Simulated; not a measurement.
**Geometry relaxation, with input and output: CuNi (part 1 of 3)**

System: CuNi (interface cell, 10 atoms in the cell).
Method: DFT PBEsol, scalar-relativistic, plane waves, PAW, spin-polarised.

The structure derives from an entry of the Crystallography Open Database. It belongs to a series of runs on one base structure; here: coherent stack. Figures and captions count atoms from 1; the log counts them from 0 in places.

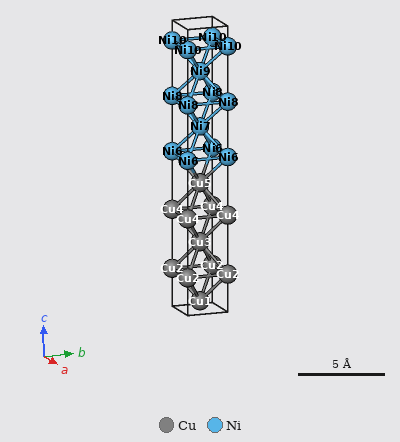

The input geometry (ball-and-stick view of the reduced cell, seen slightly off an axis; atoms are numbered from 1 in the order of the input). An atom can appear more than once, as a periodic image. Near neighbours in the periodic cell (some may lie outside the picture): Cu has 8 Cu at 2.52 Å and 4 Ni at 2.48 Å; Cu has 12 Cu at 2.52 Å; Ni has 4 Cu at 2.48 Å and 8 Ni at 2.44 to 2.52 Å; Ni has 12 Ni at 2.44 to 2.52 Å.

### Key numbers

```tsv
quantity	value
outcome	converged
electrons treated	185
free energy	−61968.6396 eV
Fermi energy	18.030 eV
gap on the k-point mesh	none (metallic)
net moment of the cell	2.73 μB
integrated absolute moment	3.15 μB
final volume	109.30 Å³
largest force (length of the vector) at the end	0.003 eV/Å
hardware	4 threads of Arm Neoverse V1, 24 GiB of memory available, shared host
wall time	6.8 min (CPU time 27 min)
peak memory	2.2 GiB
```

### Input file
```yaml
crystal:
  lattice:
    - [2.5196845177, 0.0, 0.0]
    - [0.0, 2.5196845177, 0.0]
    - [12.5999471572, 12.5999471572, 17.2642648756]
  atoms:
    - { symbol: Cu, position: [0.3551746889, 0.3551746889, 0.0289615575] }
    - { symbol: Cu, position: [0.3391082278, 0.3391082278, 0.1321623611] }
    - { symbol: Cu, position: [0.3230417667, 0.3230417667, 0.2353631647] }
    - { symbol: Cu, position: [0.3069753057, 0.3069753057, 0.3385639683] }
    - { symbol: Cu, position: [0.2909088446, 0.2909088446, 0.4417647719] }
    - { symbol: Ni, position: [0.2909088446, 0.2909088446, 0.5417647719], spin: 0.74 }
    - { symbol: Ni, position: [0.3069753057, 0.3069753057, 0.6385639683], spin: 0.74 }
    - { symbol: Ni, position: [0.3230417667, 0.3230417667, 0.7353631647], spin: 0.74 }
    - { symbol: Ni, position: [0.3391082278, 0.3391082278, 0.8321623611], spin: 0.74 }
    - { symbol: Ni, position: [0.3551746889, 0.3551746889, 0.9289615575], spin: 0.74 }
basis:
  ecutwfc: 420
kpoints:
  mp_grid: { grid: [14, 14, 2] }
hamiltonian:
  xc: pbesol
scf:
  occupations: { method: gaussian, width: 0.1 }
output:
  forces: true
  stress: true
  eigenvalues: true
  populations: true
  write_density: true
  write_potential: true
  elf: true
  volumetric_format: npy
magnetization:
  spin_polarized: true
relax:
  adjacent_minimum: "off"
  f_tol: 0.02
  max_steps: 70
  cell: { fix: [a, b, gamma], stress_tol: 0.15 }
```

Launch command:
```bash
dft run input.yaml --threads 4 --pin off --max-ram 10240MiB --backend cpu --events-out ev --progress --plain --runs-dir out
```

### Output
```
Engine: dft, aarch64-unknown-linux-gnu
Pseudopotentials: kind: paw
Pseudopotential: Cu, paw, valence charge 19, recommended cutoff 420 eV (normal), Cu.paw
Pseudopotential: Ni, paw, valence charge 18, recommended cutoff 420 eV (normal), Ni.paw
Functional definition: PBEsol
  exchange = pbesol_x
  correlation = pbesol_c
Crystal: 10 atoms, lattice volume = 109.608 Å³
Basis set: ecut = 420 eV, 2145 PW (Γ), exchange–correlation on 36×36×360 points (8 copies of the dense FFT grid, shifted against one another)
Bands: 114, of which v1, the nominal top of the filled ones, is band 93 counted from 1 (92 counted from 0)
Symmetry: 4 space group operations
Space group: C2/m (ITA 12), of the structure as read, at distance tolerance 4.8e-5 Å
Magnetic group: BNS 12.58 (UNI 65), of the structure as read, at distance tolerance 4.8e-5 Å
k-points: 114 of 392
Non-local potential: Cu, projectors of the file, l = 0: 3, l = 1: 2, l = 2: 3, l = 3: 1
Non-local potential: Ni, projectors of the file, l = 0: 3, l = 1: 2, l = 2: 3, l = 3: 1
PAW form: soft (Blöchl's): semilocal exchange-correlation on the pseudo side does not see the compensation charge
PAW frozen core: Cu, regenerated for the run's functional, and the local potential with it (the file was generated under x = pbe(κ = 0.804, μ = 0.2195149727645171), c = pbe(β = 0.06672455060314922))
PAW frozen core: Ni, regenerated for the run's functional, and the local potential with it (the file was generated under x = pbe(κ = 0.804, μ = 0.2195149727645171), c = pbe(β = 0.06672455060314922))
PAW one-centre angular grid: Cu, 590 points (default); XC on 64 Gauss nodes
PAW one-centre angular grid: Ni, 590 points (default); XC on 64 Gauss nodes
Initial density: superposition of atomic densities (chi_scale 0.1, normalization cell)
Starting moments: Σ|m| = 3.7 μB on 5 of 10 sites
Initial wavefunctions: pseudopotential atomic-orbital guess
Functional: x = pbesol(κ = 0.804, μ = 0.12345679012345678), c = pbesol(β = 0.046)
SCF iter   1: F=—  HF=-61968.614557 eV  |F-HF|=—  |Δ(HF+E_count)|=         —  Δρ=1.91e-1 (↑1.79e-1 ↓1.91e-1)  dr2=3.96e2  dr2_m=2.55e-1  M=2.603 μB ∫|m|=2.826 μB  β_m=0.30  ethr=3.10e-3  ⟨swp⟩=4.6  Hψ=77701  notcnv=0  defer=787
Mixer restart at iter 1: flushing history
preconditioner: auto → Kerker (q_TF=auto, 2.977 Å⁻¹)  [metal: Δε(μ)=0.002 eV  Ē_g=9.116 eV  σ=0.100 eV  W_gap=0.01  n_scr=52 (ndim 8)  ℏωp=36.3 eV  f_vac=0.000  D(μ)=24.25/eV (n_scr^D=494)]
spin=Collinear: Kerker preconditioning applied to the charge; magnetization (m = ρ↑ − ρ↓) channel mixes plain (no charge-response kernel on spin).
SCF iter   2: F=—  HF=-61970.411721 eV  |F-HF|=—  |Δ(HF+E_count)|=    1.80e0  Δρ=4.79e-2 (↑3.97e-2 ↓4.79e-2)  dr2=1.08e1  dr2_m=6.39e-2  M=3.165 μB ∫|m|=3.439 μB  β_m=0.28  ethr=3.10e-3  ⟨swp⟩=3.0  Hψ=62430  notcnv=0  defer=2856
SCF iter   3: F=—  HF=-61967.386808 eV  |F-HF|=—  |Δ(HF+E_count)|=    3.02e0  Δρ=4.71e-2 (↑3.90e-2 ↓4.71e-2)  dr2=7.11e1  dr2_m=7.21e-2  M=2.599 μB ∫|m|=2.929 μB  β_m=0.27  ethr=3.10e-3  ⟨swp⟩=2.9  Hψ=48295  notcnv=0  defer=2972  recentre
SCF iter   4: F=—  HF=-61968.578735 eV  |F-HF|=—  |Δ(HF+E_count)|=    1.19e0  Δρ=3.79e-2 (↑2.54e-2 ↓3.79e-2)  dr2=5.47e1  dr2_m=9.75e-2  M=2.392 μB ∫|m|=2.770 μB  β_m=0.26  ethr=3.10e-3  ⟨swp⟩=2.0  Hψ=31590  notcnv=0  defer=3013
SCF iter   5: F=—  HF=-61969.023531 eV  |F-HF|=—  |Δ(HF+E_count)|=   4.45e-1  Δρ=3.13e-2 (↑1.97e-2 ↓3.13e-2)  dr2=3.80e1  dr2_m=7.54e-2  M=2.244 μB ∫|m|=2.644 μB  β_m=0.21  ethr=3.10e-3  ⟨swp⟩=2.0  Hψ=27674  notcnv=0  defer=3017
SCF iter   6: F=—  HF=-61968.793225 eV  |F-HF|=—  |Δ(HF+E_count)|=   2.30e-1  Δρ=1.10e-2 (↑1.05e-2 ↓1.10e-2)  dr2=8.57e0  dr2_m=5.69e-3  M=2.306 μB ∫|m|=2.670 μB  β_m=0.19  ethr=3.10e-3  ⟨swp⟩=2.0  Hψ=31549  notcnv=0  defer=3074
SCF iter   7: F=—  HF=-61968.700769 eV  |F-HF|=—  |Δ(HF+E_count)|=         —  Δρ=1.05e-2 (↑7.33e-3 ↓1.05e-2)  dr2=1.71e0  dr2_m=5.86e-2  M=2.445 μB ∫|m|=2.804 μB  β_m=0.19  ethr=3.10e-3  ⟨swp⟩=1.5  Hψ=26284  notcnv=0  defer=3076
SCF iter   8: F=—  HF=-61968.678782 eV  |F-HF|=—  |Δ(HF+E_count)|=   2.20e-2  Δρ=1.00e-2 (↑6.35e-3 ↓1.00e-2)  dr2=8.99e-1  dr2_m=5.70e-2  M=2.486 μB ∫|m|=2.854 μB  β_m=0.15  ethr=9.23e-4  ⟨swp⟩=1.1  Hψ=30050  notcnv=0  defer=3044
SCF iter   9: F=—  HF=-61968.631873 eV  |F-HF|=—  |Δ(HF+E_count)|=   4.69e-2  Δρ=7.33e-3 (↑5.91e-3 ↓7.33e-3)  dr2=4.90e-2  dr2_m=3.99e-2  M=2.573 μB ∫|m|=2.964 μB  β_m=0.39  ethr=4.86e-4  ⟨swp⟩=1.6  Hψ=26528  notcnv=0  defer=3046
SCF iter  10: F=—  HF=-61968.634666 eV  |F-HF|=—  |Δ(HF+E_count)|=   2.79e-3  Δρ=5.11e-3 (↑3.35e-3 ↓5.11e-3)  dr2=2.94e-1  dr2_m=4.87e-3  M=2.758 μB ∫|m|=3.176 μB  β_m=0.39  ethr=2.65e-5  ⟨swp⟩=2.0  Hψ=42522  notcnv=0  defer=3031
SCF iter  11: F=—  HF=-61968.637408 eV  |F-HF|=—  |Δ(HF+E_count)|=   2.74e-3  Δρ=2.07e-3 (↑1.58e-3 ↓2.07e-3)  dr2=1.08e-2  dr2_m=3.07e-4  M=2.724 μB ∫|m|=3.145 μB  β_m=0.33  ethr=2.65e-5  ⟨swp⟩=2.1  Hψ=35301  notcnv=0  defer=3021
SCF iter  12: F=—  HF=-61968.636988 eV  |F-HF|=—  |Δ(HF+E_count)|=   4.20e-4  Δρ=7.72e-4 (↑6.86e-4 ↓7.72e-4)  dr2=1.37e-3  dr2_m=4.86e-5  M=2.718 μB ∫|m|=3.136 μB  β_m=0.34  ethr=5.81e-6  ⟨swp⟩=2.0  Hψ=35138  notcnv=0  defer=3014
SCF iter  13: F=—  HF=-61968.637015 eV  |F-HF|=—  |Δ(HF+E_count)|=   2.65e-5  Δρ=3.38e-4 (↑3.38e-4 ↓3.28e-4)  dr2=4.26e-4  dr2_m=3.50e-5  M=2.718 μB ∫|m|=3.137 μB  β_m=0.43  ethr=7.39e-7  ⟨swp⟩=2.0  Hψ=34321  notcnv=0  defer=3012
SCF iter  14: F=—  HF=-61968.637107 eV  |F-HF|=—  |Δ(HF+E_count)|=   9.28e-5  Δρ=5.98e-4 (↑1.92e-4 ↓5.98e-4)  dr2=6.54e-4  dr2_m=9.06e-5  M=2.716 μB ∫|m|=3.137 μB  β_m=0.49  ethr=2.30e-7  ⟨swp⟩=2.5  Hψ=37565  notcnv=0  defer=3013
SCF iter  15: F=—  HF=-61968.637286 eV  |F-HF|=—  |Δ(HF+E_count)|=   1.79e-4  Δρ=3.36e-4 (↑2.30e-4 ↓3.36e-4)  dr2=8.50e-4  dr2_m=2.55e-5  M=2.711 μB ∫|m|=3.132 μB  β_m=0.48  ethr=2.30e-7  ⟨swp⟩=2.0  Hψ=35783  notcnv=0  defer=3013
SCF iter  16: F=—  HF=-61968.637316 eV  |F-HF|=—  |Δ(HF+E_count)|=   3.03e-5  Δρ=1.94e-4 (↑9.99e-5 ↓1.94e-4)  dr2=1.91e-4  dr2_m=7.31e-6  M=2.711 μB ∫|m|=3.132 μB  β_m=0.47  ethr=2.30e-7  ⟨swp⟩=1.0  Hψ=26212  notcnv=0  defer=3011
SCF iter  17: F=—  HF=-61968.637298 eV  |F-HF|=—  |Δ(HF+E_count)|=   1.80e-5  Δρ=1.12e-4 (↑6.57e-5 ↓1.12e-4)  dr2=5.98e-5  dr2_m=4.04e-6  M=2.712 μB ∫|m|=3.134 μB  β_m=0.53  ethr=1.03e-7  ⟨swp⟩=1.1  Hψ=26506  notcnv=0  defer=3009
SCF iter  18: F=—  HF=-61968.637316 eV  |F-HF|=—  |Δ(HF+E_count)|=   1.78e-5  Δρ=7.98e-5 (↑7.80e-5 ↓7.98e-5)  dr2=3.63e-5  dr2_m=6.97e-8  M=2.712 μB ∫|m|=3.134 μB  β_m=0.40  ethr=3.23e-8  ⟨swp⟩=2.0  Hψ=34336  notcnv=0  defer=3009
SCF iter  19: F=—  HF=-61968.637314 eV  |F-HF|=—  |Δ(HF+E_count)|=   2.48e-6  Δρ=3.09e-5 (↑3.09e-5 ↓2.72e-5)  dr2=5.38e-6  dr2_m=4.20e-8  M=2.712 μB ∫|m|=3.134 μB  β_m=0.51  ethr=1.96e-8  ⟨swp⟩=1.0  Hψ=26244  notcnv=0  defer=3009
SCF iter  20: F=—  HF=-61968.637314 eV  |F-HF|=—  |Δ(HF+E_count)|=   6.87e-8  Δρ=3.13e-5 (↑1.41e-5 ↓3.13e-5)  dr2=5.33e-6  dr2_m=2.18e-7  M=2.713 μB ∫|m|=3.135 μB  β_m=0.44  ethr=2.91e-9  ⟨swp⟩=1.9  Hψ=30091  notcnv=0  defer=3009
SCF iter  21: F=—  HF=-61968.637314 eV  |F-HF|=—  |Δ(HF+E_count)|=   5.22e-8  Δρ=1.25e-5 (↑7.81e-6 ↓1.25e-5)  dr2=7.47e-7  dr2_m=1.75e-8  M=2.713 μB ∫|m|=3.135 μB  β_m=0.41  ethr=2.88e-9  ⟨swp⟩=1.0  Hψ=26010  notcnv=0  defer=3009
SCF iter  22: F=—  HF=-61968.637314 eV  |F-HF|=—  |Δ(HF+E_count)|=   9.45e-9  Δρ=5.47e-6 (↑3.14e-6 ↓5.47e-6)  dr2=7.85e-8  dr2_m=4.45e-9  M=2.713 μB ∫|m|=3.135 μB  β_m=0.39  ethr=4.04e-10  ⟨swp⟩=1.0  Hψ=26011  notcnv=0  defer=3009
SCF iter  23: F=—  HF=-61968.637314 eV  |F-HF|=—  |Δ(HF+E_count)|=  9.46e-11  Δρ=3.98e-6 (↑1.86e-6 ↓3.98e-6)  dr2=3.82e-8  dr2_m=2.79e-9  M=2.713 μB ∫|m|=3.135 μB  β_m=0.39  ethr=4.24e-11  ⟨swp⟩=2.0  Hψ=34459  notcnv=0  defer=3009
SCF iter  24: F=-61968.637314 eV  HF=-61968.637314 eV  |F-HF|=4.10e-8  |Δ(HF+E_count)|=   1.27e-9  Δρ=3.03e-6 (↑1.04e-6 ↓3.03e-6)  dr2=4.29e-8  dr2_m=1.93e-9  M=2.713 μB ∫|m|=3.135 μB  ethr=2.07e-11  ⟨swp⟩=11.9  Hψ=188519  notcnv=0
SCF 1 converged in 24 iterations: F = -61968.637314 eV  dr2 = 4.29e-8
  greatest PAW one-centre occupation: 1.001 electrons in one spin orbital (limit 2), on the Ni atom at site 9 (counted from 0), in its partial waves of l = 1
relax step   1: F+E_penalty+E_count = -61968.63731377 eV  Δ(F+E_penalty+E_count) = +0.000e0 eV  max|allowed force component| = 1.181e-1 eV/Å  Δτ_max = 0.0000 Å  P = -2.418 GPa  Ω = 109.608 Å³  fix = [a, b, gamma]  reactions: a -3.271, b -3.271 GPa; gamma -0.033 GPa/rad  (24 SCF iters, dr2 threshold 1.00e-7 eV, accepted)
Crystal: 10 atoms, lattice volume = 109.489 Å³
Basis set: ecut = 420 eV, 2129 PW (Γ), exchange–correlation on 36×36×360 points (8 copies of the dense FFT grid, shifted against one another)
Initial density: handed on by an earlier stage of this run
Starting moments: Σ|m| = 3.7 μB on 5 of 10 sites; this step starts from the density that it was given
Initial wavefunctions: those handed on with the density
iter 1 solved again at ethr=6.32e-7 eV; its pass at ethr=3.10e-3 eV (dr2=1.17e-3 eV) is discarded
SCF iter   1: F=—  HF=-61968.638764 eV  |F-HF|=—  |Δ(HF+E_count)|=         —  Δρ=4.29e-4 (↑2.79e-4 ↓4.29e-4)  dr2=1.17e-3  dr2_m=3.12e-5  M=2.717 μB ∫|m|=3.138 μB  β_m=0.65  ethr=6.32e-7  ⟨swp⟩=2.1  Hψ=97897  notcnv=0
preconditioner: auto → Kerker (q_TF=auto, 2.481 Å⁻¹)  [metal: Δε(μ)=0.001 eV  Ē_g=10.187 eV  σ=0.100 eV  W_gap=0.01  n_scr=12 (ndim 8)  ℏωp=36.4 eV  f_vac=0.000  D(μ)=10.64/eV (n_scr^D=150)]
spin=Collinear: Kerker preconditioning applied to the charge; magnetization (m = ρ↑ − ρ↓) channel mixes plain (no charge-response kernel on spin).
SCF iter   2: F=—  HF=-61968.638752 eV  |F-HF|=—  |Δ(HF+E_count)|=   1.24e-5  Δρ=3.18e-4 (↑3.18e-4 ↓3.03e-4)  dr2=4.36e-4  dr2_m=3.74e-6  M=2.717 μB ∫|m|=3.137 μB  β_m=0.38  ethr=6.32e-7  ⟨swp⟩=2.0  Hψ=34297  notcnv=0
SCF iter   3: F=—  HF=-61968.638693 eV  |F-HF|=—  |Δ(HF+E_count)|=   5.84e-5  Δρ=1.36e-4 (↑1.05e-4 ↓1.36e-4)  dr2=4.79e-4  dr2_m=4.33e-6  M=2.716 μB ∫|m|=3.137 μB  β_m=0.39  ethr=2.36e-7  ⟨swp⟩=2.0  Hψ=37203  notcnv=0
SCF iter   4: F=—  HF=-61968.638688 eV  |F-HF|=—  |Δ(HF+E_count)|=   5.84e-6  Δρ=5.10e-5 (↑5.00e-5 ↓5.10e-5)  dr2=1.38e-4  dr2_m=3.64e-7  M=2.716 μB ∫|m|=3.137 μB  β_m=0.40  ethr=2.36e-7  ⟨swp⟩=1.0  Hψ=25992  notcnv=0
SCF iter   5: F=—  HF=-61968.638684 eV  |F-HF|=—  |Δ(HF+E_count)|=   3.42e-6  Δρ=7.01e-5 (↑4.28e-5 ↓7.01e-5)  dr2=1.02e-4  dr2_m=4.20e-7  M=2.715 μB ∫|m|=3.136 μB  β_m=0.36  ethr=7.44e-8  ⟨swp⟩=1.0  Hψ=25992  notcnv=0
SCF iter   6: F=—  HF=-61968.638679 eV  |F-HF|=—  |Δ(HF+E_count)|=   5.15e-6  Δρ=3.66e-5 (↑3.31e-5 ↓3.66e-5)  dr2=4.85e-6  dr2_m=1.90e-7  M=2.715 μB ∫|m|=3.136 μB  β_m=0.35  ethr=5.49e-8  ⟨swp⟩=1.0  Hψ=25992  notcnv=0
SCF iter   7: F=—  HF=-61968.638679 eV  |F-HF|=—  |Δ(HF+E_count)|=   6.25e-8  Δρ=2.66e-5 (↑1.83e-5 ↓2.66e-5)  dr2=8.51e-7  dr2_m=2.08e-7  M=2.716 μB ∫|m|=3.136 μB  β_m=0.43  ethr=2.62e-9  ⟨swp⟩=2.0  Hψ=32228  notcnv=0
SCF iter   8: F=—  HF=-61968.638681 eV  |F-HF|=—  |Δ(HF+E_count)|=   1.53e-6  Δρ=1.39e-5 (↑1.20e-5 ↓1.39e-5)  dr2=3.53e-7  dr2_m=1.20e-7  M=2.716 μB ∫|m|=3.137 μB  β_m=0.54  ethr=4.60e-10  ⟨swp⟩=2.0  Hψ=45983  notcnv=0
SCF iter   9: F=—  HF=-61968.638681 eV  |F-HF|=—  |Δ(HF+E_count)|=   2.36e-7  Δρ=1.19e-5 (↑1.19e-5 ↓1.08e-5)  dr2=1.97e-7  dr2_m=7.63e-8  M=2.716 μB ∫|m|=3.137 μB  β_m=0.63  ethr=1.91e-10  ⟨swp⟩=2.0  Hψ=44708  notcnv=0
SCF iter  10: F=—  HF=-61968.638681 eV  |F-HF|=—  |Δ(HF+E_count)|=   1.26e-7  Δρ=1.55e-5 (↑1.26e-5 ↓1.55e-5)  dr2=9.05e-7  dr2_m=3.81e-8  M=2.717 μB ∫|m|=3.137 μB  β_m=0.51  ethr=1.07e-10  ⟨swp⟩=2.0  Hψ=47286  notcnv=0  recentre
SCF iter  11: F=—  HF=-61968.638681 eV  |F-HF|=—  |Δ(HF+E_count)|=   1.40e-8  Δρ=2.32e-5 (↑8.98e-6 ↓2.32e-5)  dr2=2.44e-6  dr2_m=7.85e-8  M=2.717 μB ∫|m|=3.138 μB  β_m=0.39  ethr=1.07e-10  ⟨swp⟩=2.0  Hψ=47144  notcnv=0
SCF iter  12: F=-61968.638681 eV  HF=-61968.638681 eV  |F-HF|=9.88e-8  |Δ(HF+E_count)|=   5.28e-8  Δρ=4.81e-6 (↑1.84e-6 ↓4.81e-6)  dr2=1.04e-7  dr2_m=3.66e-9  M=2.717 μB ∫|m|=3.138 μB  ethr=1.07e-10  ⟨swp⟩=6.1  Hψ=153104  notcnv=0
SCF 2 converged in 12 iterations: F = -61968.638681 eV  dr2 = 1.04e-7
relax step   2: F+E_penalty+E_count = -61968.63868074 eV  Δ(F+E_penalty+E_count) = -1.367e-3 eV  max|allowed force component| = 7.887e-2 eV/Å  Δτ_max = 0.0031 Å  P = -2.200 GPa  Ω = 109.489 Å³  energy of the carried Pulay correction = +6.480e-5 eV  fix = [a, b, gamma]  reactions: a -3.085, b -3.085 GPa; gamma -0.033 GPa/rad  (12 SCF iters, dr2 threshold 1.00e-6 eV, accepted)
Crystal: 10 atoms, lattice volume = 109.296 Å³
Basis set: ecut = 420 eV, 2113 PW (Γ), exchange–correlation on 36×36×360 points (8 copies of the dense FFT grid, shifted against one another)
iter 1 solved again at ethr=1.66e-6 eV; its pass at ethr=3.10e-3 eV (dr2=3.07e-3 eV) is discarded
```
